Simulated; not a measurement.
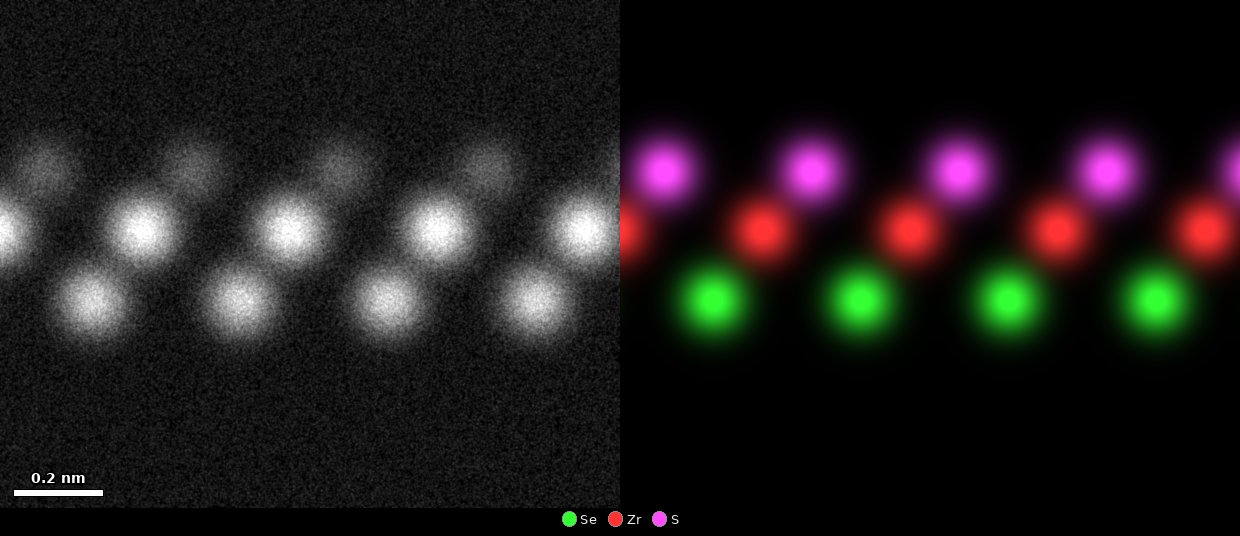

Cross-section of a slab of composition ZrSeS, seen along a direction in its plane, the normal pointing up. Simulated incoherent Z contrast: every atom adds Z^1.8 spread by a probe of 1.06 Å full width; channelling and multiple scattering are left out. The display is stretched by a gamma of 0.65; percentages refer to the linear signal. Shot noise was added. Model: the end point of a relaxation in a fixed cell with the program, DFT PBE+D3(BJ), scalar-relativistic, plane waves, PAW. The right panel is a simulated map of the elements in the same area (atoms counted along the beam, one colour per element).

Q: How many atomic planes does the slab have, and what do they hold from top to bottom?

A: 3 planes (atoms within 0.35 Å in height count as one plane):

| plane | content | depth below the top plane (Å) |
| --- | --- | --- |
| 1 | S | 0.0 |
| 2 | Zr | 1.3 |
| 3 | Se | 2.9 |

Q: How thick is it, and how does it end on either side?

A: The outermost planes are 2.9 Å apart. The upper face ends in S and the lower in Se, so the sequence of planes is different from the two sides.

Run time: the PBE+D3(BJ) relaxation behind this (3 atoms in its input) took 58 s of wall time on one thread (processor not recorded). Launch command: `dft run input.yaml --threads 1 --pin off --max-ram 3072MiB --backend cpu --events-out ev --progress --plain --runs-dir out`. The program was a development build.
